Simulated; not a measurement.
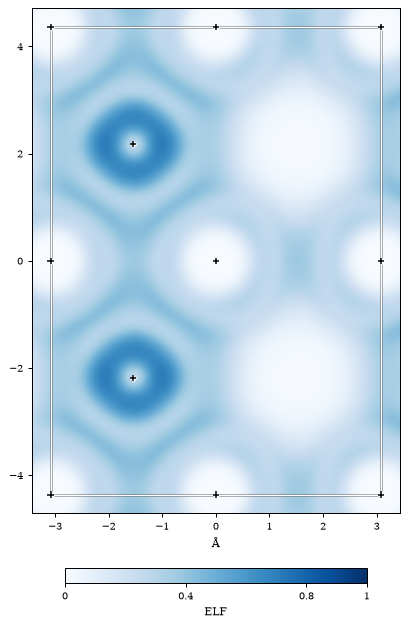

The ELF on a plane through atoms (crosses mark nuclei in the plane).

The calculation used DFT r2SCAN, scalar-relativistic, plane waves, PAW.

Candidates:
A. NaWO$_{3}$, a = 3.71 Å, b = 3.71 Å, c = 3.71 Å, α = 90.00°, β = 90.00°, γ = 90.00°. Space group Pm-3m; changed on purpose from its base cell (volume × 0.88); computed pressure about 39 GPa in this cell; computed without spin polarisation.
B. Si, a = 9.43 Å, b = 9.43 Å, c = 5.67 Å, α = 90.00°, β = 90.00°, γ = 120.00°. Space group R-3; a cell that goes back to a database of computed crystals (as listed there, or changed since), not necessarily the ambient phase.
C. Sn$_{2}$Ir, a = 6.17 Å, b = 6.17 Å, c = 6.17 Å, α = 90.00°, β = 90.00°, γ = 90.00°. Space group Fm-3m; changed on purpose from its base cell (volume × 0.91); computed pressure about 16 GPa in this cell; computed without spin polarisation.

Question: Which candidate gave the map?

Answer: Candidate C: Sn$_{2}$Ir on the (110) plane of the conventional cell, which holds Sn and Ir. Sn–Ir (2.67 Å): the ELF is about 0.40 at the midpoint.

Wall-clock times: r2SCAN single point (2 runs, 3 to 5 atoms), 13 to 20 s each on one thread; r2SCAN cell relaxation (8 atoms), 4.8 min on 2 threads. They ran on Arm Neoverse V1. The times give a sense of scale, and aren't a controlled comparison. The hosts were shared with other jobs. The program was a development build.
